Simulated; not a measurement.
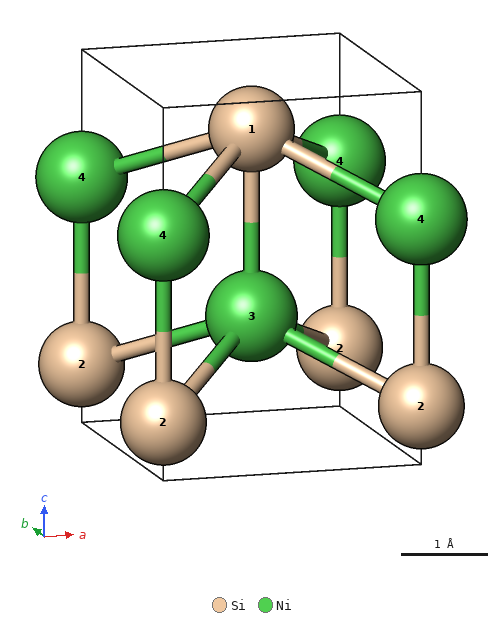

Fig. 1: The structure as given in the input (ball-and-stick view of the cell of the calculation, seen slightly off an axis; atoms are numbered from 1 in the order of the input). An atom can appear more than once, as a periodic image.

NiSi: single-point calculation

The run: single-point calculation of NiSi (Pmmn, 4 atoms in the cell). Method and program: DFT PBE, scalar-relativistic, plane waves, PAW, no spin polarisation.

The structure derives from an entry of the Crystallography Open Database. It belongs to a series of runs on one base structure; here: ratio of the length along z to the lengths across it x 0.92, volume and fractional coordinates fixed. Figures and captions count atoms from 1; the log counts them from 0 in places.

### The input
```yaml
crystal:
  lattice:
    - [3.1413928296, 0.0, 0.0]
    - [0.0, 3.3501461665, 0.0]
    - [0.0, 0.0, 4.4547486455]
  atoms:
    - { symbol: Si, position: [0.5, 0.5, 0.8431827238] }
    - { symbol: Si, position: [0.0, 0.0, 0.1568172762] }
    - { symbol: Ni, position: [0.5, 0.5, 0.3423059774] }
    - { symbol: Ni, position: [0.0, 0.0, 0.6576940226] }
basis:
  ecutwfc: 420
kpoints:
  mp_grid: { grid: [18, 16, 12] }
hamiltonian:
  xc: pbe
scf:
  occupations: { method: gaussian, width: 0.15 }
output:
  forces: true
  stress: true
  eigenvalues: true
  write_density: true
  write_potential: true
  elf: true
  volumetric_format: npy
```

Run as:
```bash
dft run input.yaml --threads 1 --pin off --max-ram 2560MiB --backend cpu --events-out ev --progress --plain --runs-dir out
```

### The program's output
```
Engine: dft, aarch64-unknown-linux-gnu
Pseudopotentials: kind: paw
Pseudopotential: Si, paw, valence charge 4, recommended cutoff 420 eV (normal), Si.paw
Pseudopotential: Ni, paw, valence charge 18, recommended cutoff 420 eV (normal), Ni.paw
Functional definition: PBE
  parameter kappa = 0.804
  parameter beta = 0.06672455060314922
  exchange = pbe_x(kappa = kappa, mu = beta*pi^2/3)
  correlation = pbe_c(beta = beta)
Crystal: 4 atoms, lattice volume = 46.882 Å³
Basis set: ecut = 420 eV, 931 PW (Γ), exchange–correlation on 48×48×60 points (8 copies of the dense FFT grid, shifted against one another)
Bands: 27, of which v1, the nominal top of the filled ones, is band 22 counted from 1 (21 counted from 0)
Symmetry: 8 space group operations
Space group: Pmmn (ITA 59), of the structure as read, at distance tolerance 3.6e-5 Å
k-points: 630 of 3456
Non-local potential: Si, projectors of the file, l = 0: 2, l = 1: 2, l = 2: 2
Non-local potential: Ni, projectors of the file, l = 0: 3, l = 1: 2, l = 2: 3, l = 3: 1
PAW form: soft (Blöchl's): semilocal exchange-correlation on the pseudo side does not see the compensation charge
PAW one-centre angular grid: Si, 110 points (default); XC on 64 Gauss nodes
PAW one-centre angular grid: Ni, 590 points (default); XC on 64 Gauss nodes
Initial density: superposition of atomic densities (neutral atoms: chi_scale 0, normalization atom), corrected by the library's trained network
Initial wavefunctions: pseudopotential atomic-orbital guess
Functional: x = pbe(κ = 0.804, μ = 0.2195149727645171), c = pbe(β = 0.06672455060314922)
SCF iter   1: F=—  HF=-12952.687315 eV  |F-HF|=—  |Δ(HF+E_count)|=         —  Δρ=7.27e-3  dr2=1.61e-2  ethr=1.77e-3  ⟨swp⟩=5.2  Hψ=70842  notcnv=0
preconditioner: auto → Kerker (q_TF=auto, 2.700 Å⁻¹)  [metal: Δε(μ)=0.006 eV  Ē_g=7.438 eV  σ=0.150 eV  W_gap=0.02  n_scr=14 (ndim 8)  ℏωp=28.7 eV  f_vac=0.000  D(μ)=1.13/eV (n_scr^D=6)]
SCF iter   2: F=—  HF=-12952.685120 eV  |F-HF|=—  |Δ(HF+E_count)|=   2.19e-3  Δρ=3.29e-3  dr2=3.97e-3  ethr=3.66e-5  ⟨swp⟩=1.9  Hψ=25242  notcnv=0
SCF iter   3: F=—  HF=-12952.684245 eV  |F-HF|=—  |Δ(HF+E_count)|=   8.74e-4  Δρ=7.35e-4  dr2=2.65e-4  ethr=9.02e-6  ⟨swp⟩=2.0  Hψ=26512  notcnv=0
SCF iter   4: F=—  HF=-12952.684213 eV  |F-HF|=—  |Δ(HF+E_count)|=   3.28e-5  Δρ=3.56e-4  dr2=3.38e-5  ethr=6.02e-7  ⟨swp⟩=2.2  Hψ=23923  notcnv=0
SCF iter   5: F=—  HF=-12952.684214 eV  |F-HF|=—  |Δ(HF+E_count)|=   1.29e-6  Δρ=9.54e-5  dr2=2.40e-6  ethr=7.69e-8  ⟨swp⟩=2.4  Hψ=27350  notcnv=0
SCF iter   6: F=—  HF=-12952.684214 eV  |F-HF|=—  |Δ(HF+E_count)|=   2.85e-7  Δρ=2.56e-5  dr2=2.25e-7  ethr=5.45e-9  ⟨swp⟩=2.5  Hψ=26165  notcnv=0
SCF iter   7: F=-12952.684214 eV  HF=-12952.684214 eV  |F-HF|=1.62e-9  |Δ(HF+E_count)|=   1.01e-9  Δρ=5.67e-6  dr2=1.30e-8  ethr=2.27e-10  ⟨swp⟩=9.0  Hψ=109991  notcnv=0
SCF 1 converged in 7 iterations: F = -12952.684214 eV  dr2 = 1.30e-8
  greatest PAW one-centre occupation: 1.001 electrons in one spin orbital (limit 2), on the Ni atom at site 3 (counted from 0), in its partial waves of l = 1
```

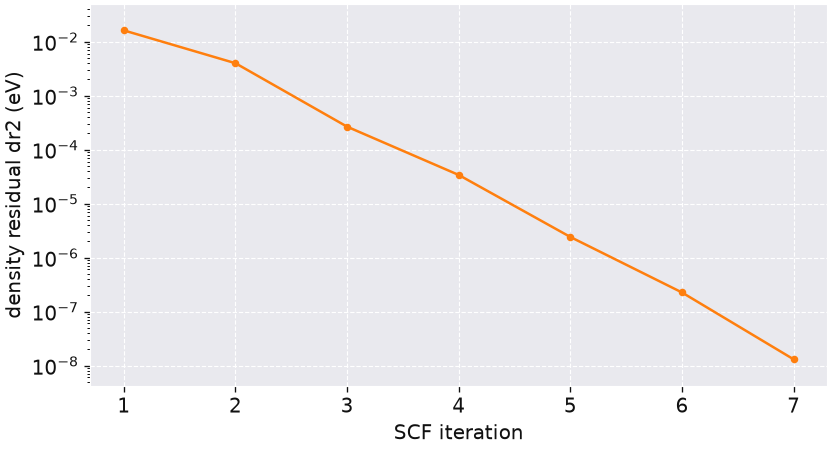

Fig. 2: Convergence of the self-consistent field: density residual dr2 against the SCF iteration. The residual falls at every step.

```
SCF converged after 7 iterations
Free energy (F): -12952.684214 eV
Harris-Foulkes:  -12952.684214 eV  (|F-HF|=1.62e-9)
Internal energy: -12952.671584 eV  (E = F + TS)
E sigma→0 (E₀):  -12952.677899 eV
Entropy (-TS):   -0.012629 eV (-3.157 meV/atom)
Fermi energy:    15.470940 eV
--- Per-component energies (eV) ---
  E_band       = -622.623113
  E_kinetic    = 657.571079
  E_local      = -8888.296978  (includes V_loc(G=0)·N_el)
  E_nonlocal   = 1320.729993
  E_hartree    = 3832.477024
  E_xc         = -285.243755
  E_vxc        = -319.348317  (∫ρ·V_xc dr)
  E_paw        = -4286.156576  (= ΣΔE_a)
  E_vpaw       = -1058.230426  (= ΣTr[D̂ρ^β])
  E_aug_tail   = 0.000989  (compensation charges beyond the density's cutoff)
  E_ewald      = -5303.753360
  E_smearing   = -0.012629  (= −TS)
  E_closure    = -0.000000  (closes the sum)
  Σ components = -12952.684214   (vs F -12952.684214, Δ=0.00e0)
--- Forces (eV/Å), atoms counted from 1 ---
  atom   1  Si    -0.00000000    -0.00000000     0.03308698
  atom   2  Si     0.00000000     0.00000000    -0.03308698
  atom   3  Ni     0.00000000     0.00000000     0.38661494
  atom   4  Ni    -0.00000000    -0.00000000    -0.38661494
  max |Σ_I F_I| component: 0.00e0 eV/Å
--- Stress (GPa, compression-positive) ---
       -3.009822       0.000000       0.000000
        0.000000      -4.173484       0.000000
        0.000000       0.000000      22.402609
  P = ⅓ Tr σ = 5.0731 GPa (50.731 kbar)
--- Band table (eV; the first three rows and the last of 630) ---
  k-point 0: bands = ["-88.4847", "-88.4771", "-49.0678", "-49.0475", "-48.8394", "-48.8065", "-48.7937", "-48.7657", "1.8459", "7.8846", "9.6214", "11.4260", "11.9299", "12.3599", "12.5786", "12.8825", "13.0001", "13.0526", "13.0980", "13.3771", "13.5849", "14.0450", "15.4244", "18.2793", "20.2190", "21.0133", "22.0223"]
  k-point 1: bands = ["-88.4847", "-88.4771", "-49.0678", "-49.0475", "-48.8393", "-48.8065", "-48.7937", "-48.7657", "1.8909", "7.6515", "9.6891", "11.4433", "11.9018", "12.3496", "12.5830", "12.8272", "12.8517", "13.0178", "13.0890", "13.5801", "13.7792", "14.1920", "15.5324", "18.2399", "20.2078", "20.7512", "21.8147"]
  k-point 2: bands = ["-88.4847", "-88.4771", "-49.0678", "-49.0478", "-48.8393", "-48.8065", "-48.7937", "-48.7658", "2.0230", "7.1009", "9.8262", "11.4910", "11.8255", "12.3192", "12.5953", "12.7186", "12.7256", "12.9367", "13.0356", "13.5669", "14.5605", "14.6171", "15.8312", "18.1330", "20.1382", "20.1780", "21.2923"]
  k-point 629: bands = ["-88.4804", "-88.4804", "-49.0575", "-49.0575", "-48.8334", "-48.8334", "-48.7789", "-48.7789", "8.1180", "8.1180", "8.8749", "8.8749", "10.4213", "10.4213", "11.7433", "11.7433", "13.1922", "13.1922", "13.4076", "13.4076", "13.7642", "13.7642", "15.1920", "15.1920", "16.0963", "16.0963", "24.8882"]
```

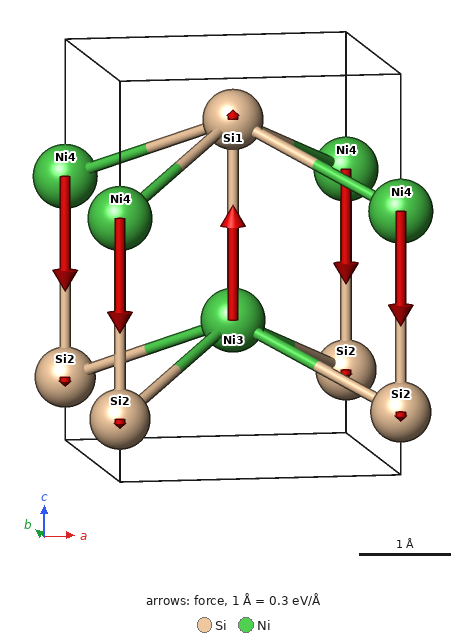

Fig. 3: Forces on the atoms as red arrows (ball-and-stick view of the cell of the calculation, seen slightly off an axis; atoms are numbered from 1 in the order of the input). The largest act on Ni3, Ni4 (0.39 eV/Å). The geometry is not a stationary point of this energy.

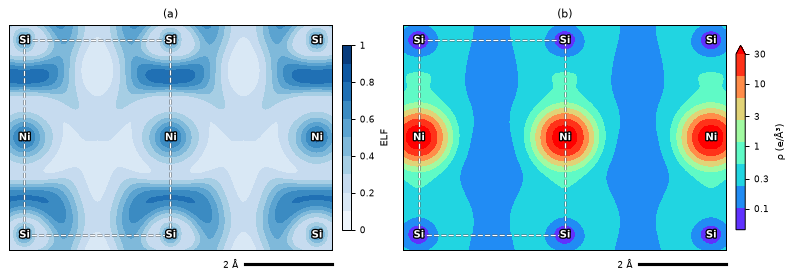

Fig. 4: (a) ELF; (b) valence pseudo-density on the (100) plane of the conventional cell. Atoms in the plane: Si and Ni. Si–Ni (2.23 Å): ρ at the midpoint is about 0.53 e/Å³; the ELF is about 0.45 at the midpoint. Away from the nuclei the density in this plane falls to 0.13 e/Å³ at its lowest. The strong features right at Ni lie inside the PAW spheres (semicore, d or f shells) and say nothing about bonding. The plotted fields are those of the smooth pseudo-waves, so they aren't physical inside the PAW spheres.

### Summary

- outcome: converged
- space group (tolerance 0.01 Å): Pmmn (59)
- electrons treated: 44
- free energy: −12952.6842 eV
- Fermi energy: 15.471 eV
- gap on the k-point mesh: none (metallic)
- pressure: 5.07 GPa
- largest force (length of the vector): 0.387 eV/Å
- hardware: 1 thread of Arm Neoverse V1, 24 GiB of memory available, shared host
- wall time: 53 s
- peak memory: 0.77 GiB

The run has no spin polarisation, so a magnetic state may lie lower.
